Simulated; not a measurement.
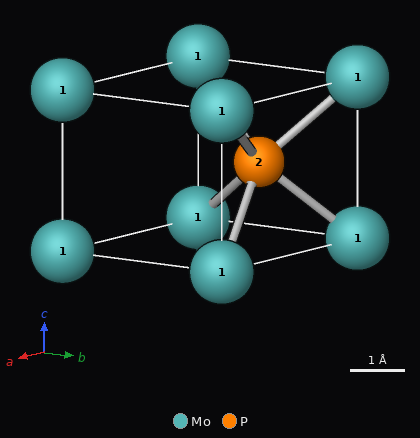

*The structure as given in the input (ball-and-stick view of the cell of the calculation, seen at an oblique angle; atoms are numbered from 1 in the order of the input). An atom can appear more than once, as a periodic image.*

Near neighbours in the periodic cell (some may lie outside the picture): Mo has 6 P at 2.45 Å; P has 6 Mo at 2.45 Å.

Geometry relaxation, with input and output: MoP

- system: MoP (2 atoms in the cell)
- method: DFT PBE, scalar-relativistic, plane waves, PAW, no spin polarisation

The structure derives from an entry of the Crystallography Open Database. Figures and captions count atoms from 1; the log counts them from 0 in places.

Log
```
Engine: dft, x86_64-unknown-linux-gnu
Pseudopotentials: kind: paw
Pseudopotential: Mo, paw, valence charge 14, recommended cutoff 420 eV (normal), Mo.paw
Pseudopotential: P, paw, valence charge 5, recommended cutoff 420 eV (normal), P.paw
Functional definition: PBE
  parameter kappa = 0.804
  parameter beta = 0.06672455060314922
  exchange = pbe_x(kappa = kappa, mu = beta*pi^2/3)
  correlation = pbe_c(beta = beta)
Crystal: 2 atoms, lattice volume = 28.706 Å³
Basis set: ecut = 420 eV, 551 PW (Γ), exchange–correlation on 48×48×48 points (8 copies of the dense FFT grid, shifted against one another)
Bands: 14, of which v1, the nominal top of the filled ones, is band 10 counted from 1 (9 counted from 0)
Symmetry: 12 space group operations
Space group: P-6m2 (ITA 187), of the structure as read, at distance tolerance 3.1e-5 Å
k-points: 296 of 4536 (time reversal used)
Non-local potential: Mo, projectors of the file, l = 0: 3, l = 1: 2, l = 2: 2, l = 3: 1
Non-local potential: P, projectors of the file, l = 0: 2, l = 1: 2, l = 2: 2
PAW form: soft (Blöchl's): semilocal exchange-correlation on the pseudo side does not see the compensation charge
PAW one-centre angular grid: Mo, 590 points (default); XC on 64 Gauss nodes
PAW one-centre angular grid: P, 110 points (default); XC on 64 Gauss nodes
Initial density: superposition of atomic densities (neutral atoms: chi_scale 0, normalization atom), corrected by the library's trained network
Initial wavefunctions: pseudopotential atomic-orbital guess
Functional: x = pbe(κ = 0.804, μ = 0.2195149727645171), c = pbe(β = 0.06672455060314922)
SCF iter   1: F=—  HF=-5713.063895 eV  |F-HF|=—  |Δ(HF+E_count)|=         —  Δρ=6.77e-3  dr2=5.55e-3  ethr=1.77e-3  ⟨swp⟩=5.1  Hψ=24337  notcnv=0
preconditioner: auto → none  [metal: Δε(μ)=0.037 eV  Ē_g=8.823 eV  σ=0.100 eV  W_gap=0.20  n_scr=8 (ndim 8)  ℏωp=23.0 eV  f_vac=0.000  D(μ)=0.88/eV (n_scr^D=8)  sad-step TF]
SCF iter   2: F=—  HF=-5713.064895 eV  |F-HF|=—  |Δ(HF+E_count)|=   1.00e-3  Δρ=4.01e-3  dr2=2.38e-3  ethr=2.92e-5  ⟨swp⟩=1.1  Hψ=6541  notcnv=0
SCF iter   3: F=—  HF=-5713.065447 eV  |F-HF|=—  |Δ(HF+E_count)|=   5.52e-4  Δρ=3.10e-4  dr2=1.75e-5  ethr=1.25e-5  ⟨swp⟩=2.1  Hψ=5642  notcnv=0
SCF iter   4: F=—  HF=-5713.065447 eV  |F-HF|=—  |Δ(HF+E_count)|=   1.24e-7  Δρ=6.84e-5  dr2=7.85e-7  ethr=9.22e-8  ⟨swp⟩=2.0  Hψ=6588  notcnv=0
iter 5 did not close the SCF: its close was put off for the readings that it lacked (scf_convergence_deferred on its scf_iter line)
SCF iter   5: F=-5713.065447 eV  HF=-5713.065447 eV  |F-HF|=1.23e-9  |Δ(HF+E_count)|=   2.32e-7  Δρ=1.42e-5  dr2=4.12e-8  ethr=4.13e-9  ⟨swp⟩=2.7  Hψ=6410  notcnv=0
SCF iter   6: F=-5713.065447 eV  HF=-5713.065447 eV  |F-HF|=1.78e-10  |Δ(HF+E_count)|=   1.08e-8  Δρ=2.37e-6  dr2=1.08e-9  ethr=2.17e-10  ⟨swp⟩=6.6  Hψ=24071  notcnv=0
SCF 1 converged in 6 iterations: F = -5713.065447 eV  dr2 = 1.08e-9
  greatest PAW one-centre occupation: 0.998 electrons in one spin orbital (limit 2), on the Mo atom at site 0 (counted from 0), in its partial waves of l = 0
relax step   1: F+E_penalty+E_count = -5713.06544749 eV  Δ(F+E_penalty+E_count) = +0.000e0 eV  max|allowed force component| = 9.252e-18 eV/Å  Δτ_max = 0.0000 Å  P = +2.686 GPa  Ω = 28.706 Å³  (6 SCF iters, dr2 threshold 1.00e-7 eV, accepted)
Crystal: 2 atoms, lattice volume = 29.200 Å³
Basis set: ecut = 420 eV, 599 PW (Γ), exchange–correlation on 48×48×48 points (8 copies of the dense FFT grid, shifted against one another)
Initial density: handed on by an earlier stage of this run
Initial wavefunctions: those handed on with the density
iter 1 solved again at ethr=3.19e-6 eV; its pass at ethr=3.10e-3 eV (dr2=6.07e-4 eV) is discarded
SCF iter   1: F=—  HF=-5713.067475 eV  |F-HF|=—  |Δ(HF+E_count)|=         —  Δρ=1.53e-3  dr2=6.71e-4  ethr=3.19e-6  ⟨swp⟩=1.9  Hψ=28731  notcnv=0
preconditioner: auto → none  [metal: Δε(μ)=0.015 eV  Ē_g=8.702 eV  σ=0.100 eV  W_gap=0.09  n_scr=8 (ndim 8)  ℏωp=22.8 eV  f_vac=0.000  D(μ)=0.95/eV (n_scr^D=8)]
SCF iter   2: F=—  HF=-5713.067340 eV  |F-HF|=—  |Δ(HF+E_count)|=   1.36e-4  Δρ=6.78e-4  dr2=9.96e-5  ethr=3.19e-6  ⟨swp⟩=2.1  Hψ=5721  notcnv=0
SCF iter   3: F=—  HF=-5713.067334 eV  |F-HF|=—  |Δ(HF+E_count)|=   5.69e-6  Δρ=1.52e-4  dr2=3.92e-6  ethr=5.24e-7  ⟨swp⟩=1.8  Hψ=5387  notcnv=0
iter 4 did not close the SCF: its close was put off for the readings that it lacked (scf_convergence_deferred on its scf_iter line)
SCF iter   4: F=-5713.067334 eV  HF=-5713.067334 eV  |F-HF|=1.43e-8  |Δ(HF+E_count)|=   3.97e-7  Δρ=1.57e-5  dr2=2.83e-8  ethr=2.06e-8  ⟨swp⟩=2.1  Hψ=5770  notcnv=0
iter 5 did not close the SCF: its close was put off for the readings that it lacked (scf_convergence_deferred on its scf_iter line)
SCF iter   5: F=-5713.067334 eV  HF=-5713.067334 eV  |F-HF|=3.14e-10  |Δ(HF+E_count)|=   2.27e-8  Δρ=2.49e-6  dr2=6.46e-10  ethr=1.49e-10  ⟨swp⟩=2.3  Hψ=6452  notcnv=0
SCF iter   6: F=-5713.067334 eV  HF=-5713.067334 eV  |F-HF|=3.27e-11  |Δ(HF+E_count)|=  5.07e-10  Δρ=4.04e-7  dr2=4.36e-11  ethr=3.40e-12  ⟨swp⟩=4.2  Hψ=20028  notcnv=0
SCF 2 converged in 6 iterations: F = -5713.067334 eV  dr2 = 4.36e-11
relax step   2: F+E_penalty+E_count = -5713.06733424 eV  Δ(F+E_penalty+E_count) = -1.887e-3 eV  max|allowed force component| = 3.701e-17 eV/Å  Δτ_max = 0.0000 Å  P = -0.752 GPa  Ω = 29.200 Å³  energy of the carried Pulay correction = -1.173e-4 eV  (6 SCF iters, dr2 threshold 2.00e-7 eV, accepted)
Crystal: 2 atoms, lattice volume = 29.067 Å³
Basis set: ecut = 420 eV, 575 PW (Γ), exchange–correlation on 48×48×48 points (8 copies of the dense FFT grid, shifted against one another)
iter 1 solved again at ethr=7.08e-7 eV; its pass at ethr=3.10e-3 eV (dr2=1.35e-4 eV) is discarded
SCF iter   1: F=—  HF=-5713.068461 eV  |F-HF|=—  |Δ(HF+E_count)|=         —  Δρ=7.33e-4  dr2=1.39e-4  ethr=7.08e-7  ⟨swp⟩=2.7  Hψ=27750  notcnv=0
preconditioner: auto → none  [metal: Δε(μ)=0.009 eV  Ē_g=8.732 eV  σ=0.100 eV  W_gap=0.05  n_scr=8 (ndim 8)  ℏωp=22.8 eV  f_vac=0.000  D(μ)=0.93/eV (n_scr^D=8)]
SCF iter   2: F=—  HF=-5713.068424 eV  |F-HF|=—  |Δ(HF+E_count)|=   3.76e-5  Δρ=2.96e-4  dr2=1.40e-5  ethr=7.08e-7  ⟨swp⟩=2.5  Hψ=6136  notcnv=0
SCF iter   3: F=—  HF=-5713.068423 eV  |F-HF|=—  |Δ(HF+E_count)|=   5.94e-7  Δρ=8.44e-5  dr2=9.85e-7  ethr=7.35e-8  ⟨swp⟩=1.1  Hψ=4290  notcnv=0
iter 4 did not close the SCF: its close was put off for the readings that it lacked (scf_convergence_deferred on its scf_iter line)
SCF iter   4: F=-5713.068423 eV  HF=-5713.068423 eV  |F-HF|=9.02e-10  |Δ(HF+E_count)|=   1.01e-7  Δρ=5.95e-6  dr2=4.14e-9  ethr=5.18e-9  ⟨swp⟩=1.6  Hψ=5071  notcnv=0
iter 5 did not close the SCF: its close was put off for the readings that it lacked (scf_convergence_deferred on its scf_iter line)
SCF iter   5: F=-5713.068423 eV  HF=-5713.068423 eV  |F-HF|=4.55e-12  |Δ(HF+E_count)|=   2.85e-9  Δρ=7.21e-7  dr2=6.89e-11  ethr=2.18e-11  ⟨swp⟩=2.1  Hψ=6457  notcnv=0
SCF iter   6: F=-5713.068423 eV  HF=-5713.068423 eV  |F-HF|=1.82e-12  |Δ(HF+E_count)|=  2.82e-11  Δρ=9.91e-8  dr2=2.04e-12  ethr=1.00e-12  ⟨swp⟩=4.0  Hψ=18948  notcnv=0
SCF 3 converged in 6 iterations: F = -5713.068423 eV  dr2 = 2.04e-12
relax step   3: F+E_penalty+E_count = -5713.06842342 eV  Δ(F+E_penalty+E_count) = -1.089e-3 eV  max|allowed force component| = 5.551e-17 eV/Å  Δτ_max = 0.0000 Å  P = -0.011 GPa  Ω = 29.067 Å³  energy of the carried Pulay correction = -8.794e-5 eV  (6 SCF iters, dr2 threshold 2.00e-7 eV, accepted)
Initial wavefunctions: pseudopotential atomic-orbital guess (no wavefunctions were taken with the density)
iter 1 solved again at ethr=2.42e-8 eV; its pass at ethr=3.10e-3 eV (dr2=4.59e-6 eV) is discarded
SCF iter   1: F=—  HF=-5713.068510 eV  |F-HF|=—  |Δ(HF+E_count)|=         —  Δρ=6.47e-5  dr2=4.26e-8  ethr=2.42e-8  ⟨swp⟩=3.1  Hψ=36665  notcnv=0
preconditioner: auto → none  [metal: Δε(μ)=0.009 eV  Ē_g=8.731 eV  σ=0.100 eV  W_gap=0.05  n_scr=8 (ndim 8)  ℏωp=22.8 eV  f_vac=0.000  D(μ)=0.93/eV (n_scr^D=8)]
SCF iter   2: F=—  HF=-5713.068513 eV  |F-HF|=—  |Δ(HF+E_count)|=   2.32e-6  Δρ=3.22e-5  dr2=9.58e-9  ethr=2.24e-10  ⟨swp⟩=1.9  Hψ=5504  notcnv=0
SCF iter   3: F=—  HF=-5713.068513 eV  |F-HF|=—  |Δ(HF+E_count)|=   8.10e-7  Δρ=1.64e-6  dr2=1.44e-10  ethr=5.04e-11  ⟨swp⟩=2.0  Hψ=6960  notcnv=0
iter 4 did not close the SCF: its close was put off for the readings that it lacked (scf_convergence_deferred on its scf_iter line)
SCF iter   4: F=-5713.068513 eV  HF=-5713.068513 eV  |F-HF|=3.00e-11  |Δ(HF+E_count)|=   1.84e-9  Δρ=2.62e-7  dr2=5.14e-12  ethr=1.00e-12  ⟨swp⟩=2.9  Hψ=6799  notcnv=0
iter 5 did not close the SCF: its close was put off for the readings that it lacked (scf_convergence_deferred on its scf_iter line)
SCF iter   5: F=-5713.068513 eV  HF=-5713.068513 eV  |F-HF|=1.82e-12  |Δ(HF+E_count)|=  3.09e-11  Δρ=2.31e-8  dr2=1.06e-13  ethr=1.00e-12  ⟨swp⟩=1.0  Hψ=4144  notcnv=0
iter 6 did not close the SCF: its close was put off for the readings that it lacked (scf_convergence_deferred on its scf_iter line)
SCF iter   6: F=-5713.068513 eV  HF=-5713.068513 eV  |F-HF|=1.82e-12  |Δ(HF+E_count)|=  1.82e-12  Δρ=4.45e-9  dr2=2.82e-15  ethr=1.00e-12  ⟨swp⟩=1.0  Hψ=4144  notcnv=0
iter 7 did not close the SCF: its close was put off for the readings that it lacked (scf_convergence_deferred on its scf_iter line)
SCF iter   7: F=-5713.068513 eV  HF=-5713.068513 eV  |F-HF|=0.00e0  |Δ(HF+E_count)|=    0.00e0  Δρ=1.02e-9  dr2=1.77e-16  ethr=1.00e-12  ⟨swp⟩=1.0  Hψ=4144  notcnv=0
SCF iter   8: F=-5713.068513 eV  HF=-5713.068513 eV  |F-HF|=2.73e-12  |Δ(HF+E_count)|=  9.09e-13  Δρ=2.16e-10  dr2=4.06e-18  ethr=1.00e-12  ⟨swp⟩=2.0  Hψ=10525  notcnv=0
SCF 4 converged in 8 iterations: F = -5713.068513 eV  dr2 = 4.06e-18
relax step   4: F+E_penalty+E_count = -5713.06851348 eV  Δ(F+E_penalty+E_count) = -9.006e-5 eV  max|allowed force component| = 2.776e-17 eV/Å  Δτ_max = 0.0000 Å  P = -0.010 GPa  Ω = 29.067 Å³  stress off target by 2.63e-2 GPa  SCF on the basis re-selected at this cell (its energy is not comparable with the rows above)  (8 SCF iters)
```

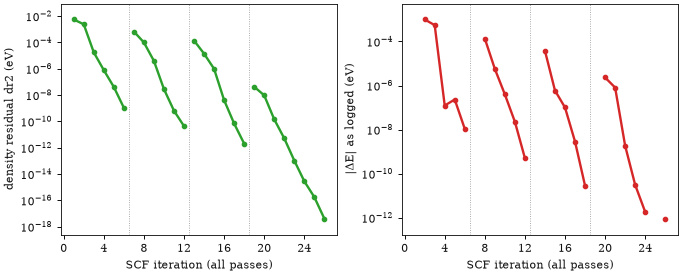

*Convergence of the self-consistent field: density residual dr2 and size of the energy change against the SCF iteration. The dotted lines part the SCF passes of the relaxation: geometry steps, rejected trials and re-solves on a re-selected basis.*

The passes take 6, 6, 6 and 8 iterations.

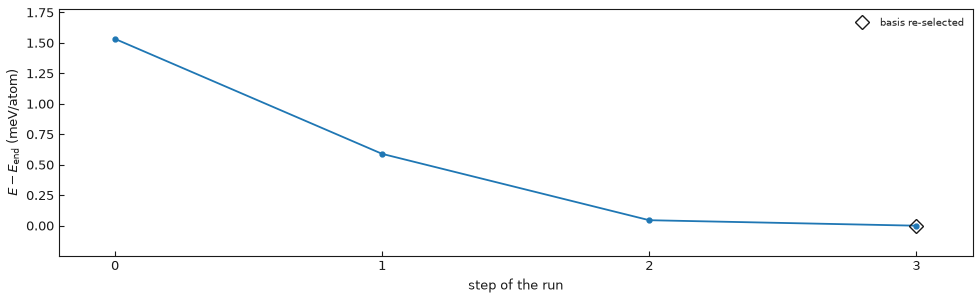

*Progress of the relaxation, step by step (the first geometry is step 0 here and step 1 in the log).*

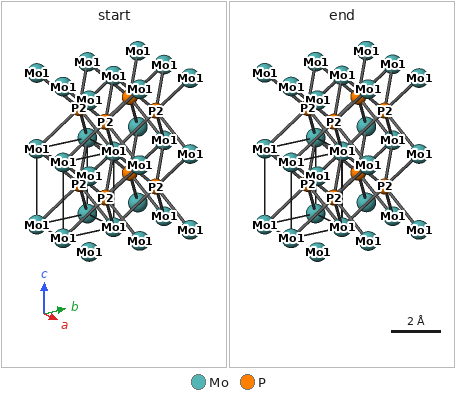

*Before (left) and after (right) the relaxation, at one scale (ball-and-stick view of the cell of the calculation, repeated 2 × 2 × 2, seen slightly off an axis).*

The energy falls by 1.5 meV per atom in 2 geometry steps. All forces vanish by symmetry, so only the cell relaxes. The pressure goes from 2.69 to −0.01 GPa. The atoms keep their places relative to the cell (all moves are under 0.005 Å). The volume changes by +1.3 %, with a = b 3.223 → 3.241 Å (+0.6 %), c 3.191 → 3.195 Å (+0.1 %). Among the contacts that change: Mo1–P2 2.451 → 2.460 Å. The space group stays P-6m2 (No. 187). A last SCF at the same geometry on a re-selected plane-wave basis shifts the energy by next to nothing (0.0 meV per atom). (Atoms are counted from 1 in the order of the input.)

```
basis re-selected at this cell: Δ(F+E_penalty+E_count) = -9.006e-5 eV, ΔP = +0.001 GPa vs the last step (what re-selecting the basis moved, of the pressure what is left beyond the Pulay correction that the steps carried, after the strain that the cell walked since its last selection, with what the two solves' SCF thresholds leave and, on support functions, any second-order correction that the steps lacked; it is no measure of the basis error at this ecutwfc). This SCF's stress stands 2.63e-2 GPa from its target on what of the cell is left free (relax.cell.stress_tol is 5.00e-2 GPa) and its largest allowed force component is 2.78e-17 eV/Å (relax.f_tol is 5.00e-3 eV/Å): within both
SCF converged after 8 iterations
Free energy (F): -5713.068513 eV
Harris-Foulkes:  -5713.068513 eV  (|F-HF|=2.73e-12)
Internal energy: -5713.063877 eV  (E = F + TS)
E sigma→0 (E₀):  -5713.066195 eV
Entropy (-TS):   -0.004636 eV (-2.318 meV/atom)
Fermi energy:    16.981922 eV
--- Per-component energies (eV) ---
  E_band       = -67.060811
  E_kinetic    = 516.616020
  E_local      = -1034.986364  (includes V_loc(G=0)·N_el)
  E_nonlocal   = 176.229880
  E_hartree    = 359.784671
  E_xc         = -247.238584
  E_vxc        = -292.863332  (∫ρ·V_xc dr)
  E_paw        = -3770.775204  (= ΣΔE_a)
  E_vpaw       = -151.626412  (= ΣTr[D̂ρ^β])
  E_aug_tail   = 0.000053  (compensation charges beyond the density's cutoff)
  E_ewald      = -1712.694351
  E_smearing   = -0.004636  (= −TS)
  E_closure    = 0.000000  (closes the sum)
  Σ components = -5713.068513   (vs F -5713.068513, Δ=0.00e0)
--- Forces (eV/Å), atoms counted from 1 ---
  atom   1  Mo    -0.00000000     0.00000000    -0.00000000
  atom   2  P      0.00000000     0.00000000    -0.00000000
  max |Σ_I F_I| component: 2.22e-16 eV/Å
--- Stress (GPa, compression-positive) ---
       -0.026319      -0.000000      -0.000000
        0.000000      -0.026319      -0.000000
       -0.000000      -0.000000       0.022794
  P = ⅓ Tr σ = -0.0099 GPa (-0.099 kbar)
--- Band table (eV; the first three rows and the last of 296) ---
  k-point 0: bands = ["-44.2019", "-18.3412", "-18.1499", "-18.1499", "3.1650", "12.9054", "13.7178", "13.7178", "16.3322", "17.2736", "17.2736", "21.0739", "21.0739", "22.4788"]
  k-point 1: bands = ["-44.2009", "-18.3557", "-18.1487", "-18.1487", "3.2472", "12.8046", "13.7566", "13.7566", "16.2861", "17.0592", "17.0592", "21.2452", "21.2452", "22.5523"]
  k-point 2: bands = ["-44.1982", "-18.3961", "-18.1452", "-18.1452", "3.4879", "12.4555", "13.8676", "13.8676", "16.2808", "16.5711", "16.5711", "21.4900", "21.4900", "22.7542"]
  k-point 295: bands = ["-44.1498", "-18.5465", "-18.3487", "-18.3212", "6.2290", "10.2160", "11.3401", "13.7900", "15.7213", "18.5294", "20.2064", "21.1273", "21.2452", "21.8860"]
--- Relaxed structure (3 steps of the walk, 3 accepted, 1 SCFs on fresh bases) ---
  F+E_penalty+E_count = -5713.06851348 eV   max|allowed force component| = 2.776e-17 eV/Å   (the final SCF, on the basis selected at the relaxed cell)
  cell:  # Å, volume = 29.0671 Å³
    - [3.241043108176439, 2.9029156543957134e-11, 0.0]
    - [-1.6205215541133593, 2.806825666426758, 0.0]
    - [0.0, 0.0, 3.1952266600093386]
  atoms:
    - { symbol: Mo, position: [3.0814879110195774e-33, -3.700743415524894e-17, 0.0] }
    - { symbol: P, position: [0.3333333333333333, 0.6666666666666666, 0.5000000000000001] }
```

Trajectory as extended XYZ (Å, eV, eV/Å), 4 frames, from step=1 to step=4
```
2
Lattice="3.2230 0.0000 0.0000 -1.6115 2.7912 0.0000 0.0000 0.0000 3.1910" Properties=species:S:1:pos:R:3:forces:R:3 step=1 energy=-5713.06545 pressure_GPa=2.69
Mo    0.0000    0.0000    0.0000    0.0000   0.0000   0.0000
P     0.0000    1.8608    1.5955    0.0000   0.0000   0.0000
2
Lattice="3.2536 0.0000 0.0000 -1.6268 2.8177 0.0000 0.0000 0.0000 3.1851" Properties=species:S:1:pos:R:3:forces:R:3 step=2 energy=-5713.06733 pressure_GPa=-0.75
Mo    0.0000    0.0000    0.0000    0.0000   0.0000   0.0000
P     0.0000    1.8785    1.5926    0.0000   0.0000   0.0000
2
Lattice="3.2410 0.0000 0.0000 -1.6205 2.8068 0.0000 0.0000 0.0000 3.1952" Properties=species:S:1:pos:R:3:forces:R:3 step=3 energy=-5713.06842 pressure_GPa=-0.01
Mo    0.0000    0.0000    0.0000    0.0000   0.0000   0.0000
P     0.0000    1.8712    1.5976    0.0000   0.0000   0.0000
2
Lattice="3.2410 0.0000 0.0000 -1.6205 2.8068 0.0000 0.0000 0.0000 3.1952" Properties=species:S:1:pos:R:3:forces:R:3 step=4 energy=-5713.06851 pressure_GPa=-0.01
Mo    0.0000    0.0000    0.0000    0.0000   0.0000   0.0000
P     0.0000    1.8712    1.5976    0.0000   0.0000   0.0000
```

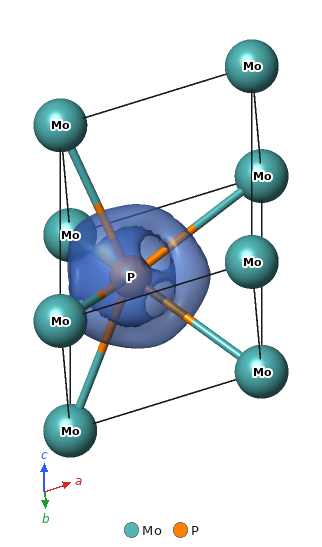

*Isosurface of the ELF at 0.7 (blue), seen at an oblique angle. Only the valence region is drawn (cores and ρ < 0.01 e/Å³ removed). Sticks mark near contacts. The outline is the cell set on symmetry axes.*

Profiles from the grid: Mo–P (2.46 Å): the ELF is about 0.45 at the midpoint. The plotted fields are those of the smooth pseudo-waves, so they aren't physical inside the PAW spheres.

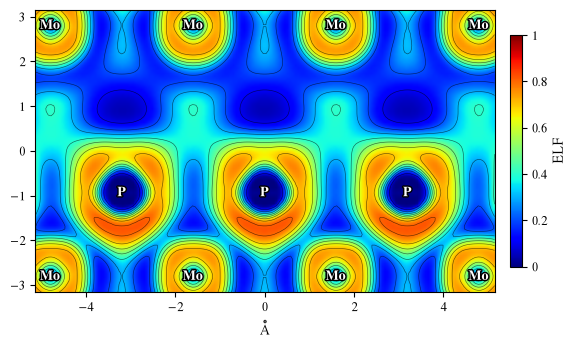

*ELF on the (110) plane of the conventional cell.*

The section cuts through Mo and P sites. Mo–P (2.46 Å): the ELF is about 0.45 at the midpoint. The strong features right at Mo lie inside the PAW spheres (semicore, d or f shells) and say nothing about bonding.

The run was set up as follows.

Input
```yaml
crystal:
  lattice:
    - [3.2230000535, 0.0, 0.0]
    - [-1.6115000268, 2.7911999227, 0.0]
    - [0.0, 0.0, 3.191]
  atoms:
    - { symbol: Mo, position: [0.0, 0.0, 0.0] }
    - { symbol: P, position: [0.3333333333, 0.6666666667, 0.5] }
basis:
  ecutwfc: 420
kpoints:
  mp_grid: { grid: [18, 18, 14] }
hamiltonian:
  xc: pbe
scf:
  occupations: { method: gaussian, width: 0.1 }
output:
  forces: true
  stress: true
  eigenvalues: true
  write_density: true
  write_potential: true
  elf: true
  volumetric_format: npy
relax:
  adjacent_minimum: "off"
  f_tol: 0.005
  max_steps: 80
  cell: { stress_tol: 0.05 }
```

Run as:
```bash
dft run input.yaml --threads 1 --pin off --max-ram 2560MiB --backend cpu --events-out ev --progress --plain --runs-dir out
```

Results in brief

- outcome: converged
- space group (tolerance 0.01 Å): P-6m2 (187)
- electrons treated: 19
- free energy: −5713.0685 eV
- Fermi energy: 16.982 eV
- gap on the k-point mesh: none (metallic)
- pressure: −0.01 GPa
- final volume: 29.07 Å³
- largest force (length of the vector) at the end: under 0.001 eV/Å
- final cell: a = 3.241 Å, b = 3.241 Å, c = 3.195 Å, α = 90.00°, β = 90.00°, γ = 120.00°
- hardware: 1 thread of Intel Xeon @ 2.70GHz, 189 GiB of memory available, shared host
- wall time: 59 s
- peak memory: 0.48 GiB
